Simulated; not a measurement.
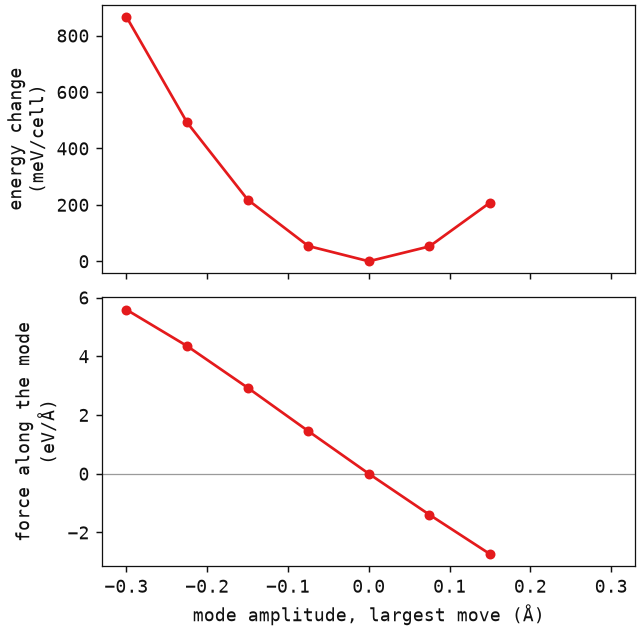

The plot gives the computed energy change and force along the mode against mode amplitude for SiC, space group P6_3mc (No. 186).

Starting cell:
```
CELL_PARAMETERS angstrom
3.07600 0.00000 0.00000
-1.53800 2.66389 0.00000
0.00000 0.00000 5.04800
ATOMIC_POSITIONS crystal
Si 0.33333 0.66667 0.00000
Si 0.66667 0.33333 0.50000
C 0.33333 0.66667 0.38500
C 0.66667 0.33333 0.88500
```

Displacement pattern for amplitude 1 (x, y, z for each atom, in the order of the cell):
```csv
atom,x,y,z
Si1,0.00,-1.00,0.00
Si2,0.00,1.00,0.00
C3,0.00,0.91,0.00
C4,0.00,-0.91,0.00
```

Method: a normal mode of the cell frozen into a crystal at growing amplitude, by plane-wave density functional theory with PAW datasets, free energies less that of the undisturbed cell; scalar-relativistic. Level: PBE, no spin polarisation.

```tsv
setting	value
wave cutoff	420 eV
k mesh	12×12×6
occupations	Gaussian
smearing width	0.05 eV
k shift	(0, 0, 0) (mesh steps)
start	as given
```

The points at mode amplitude 0.2250 Å, 0.2625 Å and 0.3000 Å are left out of the plot. What values does the calculation give there?

```
mode amplitude, largest move (Å)  energy change (meV/cell)  force along the mode (eV/Å)
                          0.2250                     462.1                         -4.0
                          0.2625                     625.0                         -4.7
                          0.3000                     811.0                         -5.3
```

Caveats: reference crystal is not relaxed.

Cost: 10 of the runs behind this (PBE single point; inputs of 4 atoms) took 2.6 to 6 s of wall time each (median 4.1 s), on 2 threads of Arm Neoverse V1. Launch command: `dft run input.yaml --threads 2 --pin off --max-ram 5120MiB --backend cpu --events-out ev --progress --plain --runs-dir out`. The hosts were shared, so the times are rough. The program was a development build.
